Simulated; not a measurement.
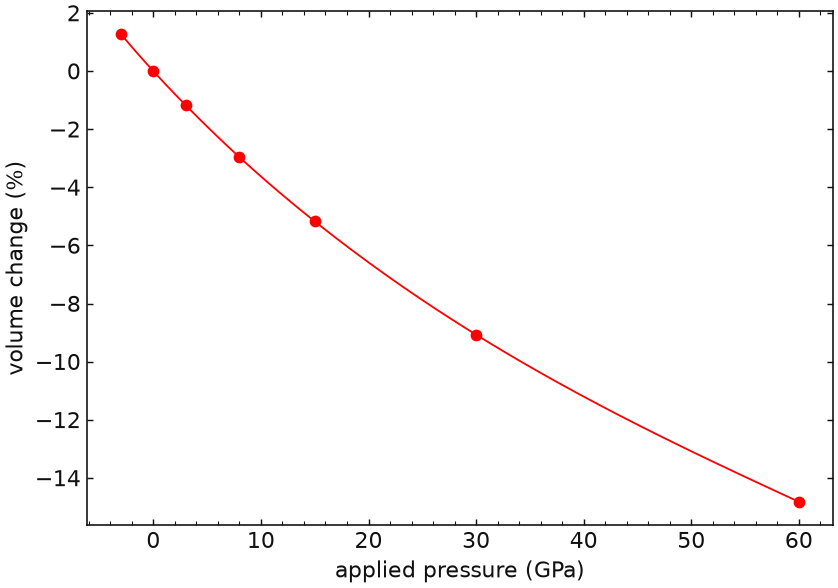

The plot gives the computed volume change against applied pressure for ZnPt₃, space group Pm-3m (No. 221).

Structure:
```yaml
crystal:
  lattice:
    - [3.87470, 0.00000, 0.00000]
    - [0.00000, 3.87470, 0.00000]
    - [0.00000, 0.00000, 3.87470]
  atoms:
    - { symbol: Zn, position: [0.00000, 0.00000, 0.00000] }
    - { symbol: Pt, position: [0.00000, 0.50000, 0.50000] }
    - { symbol: Pt, position: [0.50000, 0.00000, 0.50000] }
    - { symbol: Pt, position: [0.50000, 0.50000, 0.00000] }
```

Calculation: volume, enthalpy and cell of a crystal along a series of hydrostatic pressures at zero temperature, keeping its symmetry; changes are against the given cell; the k mesh follows the cell and the gap; plane waves with PAW datasets, Γ-centred k mesh; energies extrapolated to zero smearing. Level: PBEsol, no spin polarisation.

```tsv
setting	value
wave cutoff	420 eV
occupations	Gaussian
k mesh at zero pressure	12×12×12
smearing width at zero pressure	0.1 eV
```

From this curve and the settings, what does the calculation give for the change of a and enthalpy change at the same points?

The change of a falls from 0.42 % at applied pressure −3 GPa to −5.20 % at 60 GPa. The enthalpy change rises from −0.27 eV/atom at applied pressure −3 GPa to 4.98 eV/atom at 60 GPa.

```tsv
applied pressure (GPa)	change of a (%)	enthalpy change (eV/atom)
-3	0.42	-0.27
0	0.00	0.00
3	-0.39	0.27
8	-1.00	0.71
15	-1.75	1.32
30	-3.12	2.59
60	-5.20	4.98
```

Run times: 7 timed runs behind this (inputs of 4 atoms) took 18 to 86 s of wall time each (median 20 s), on one thread of Arm Neoverse N1 or Intel Xeon 6975P-C (Granite Rapids). For example: PBEsol cell relaxation, 86 s. Launch command of the longest: `dft run input.yaml --threads 1 --pin off --max-ram 3072MiB --backend cpu --events-out ev --progress --plain --runs-dir out`. The hosts were shared, and the program was a development build.
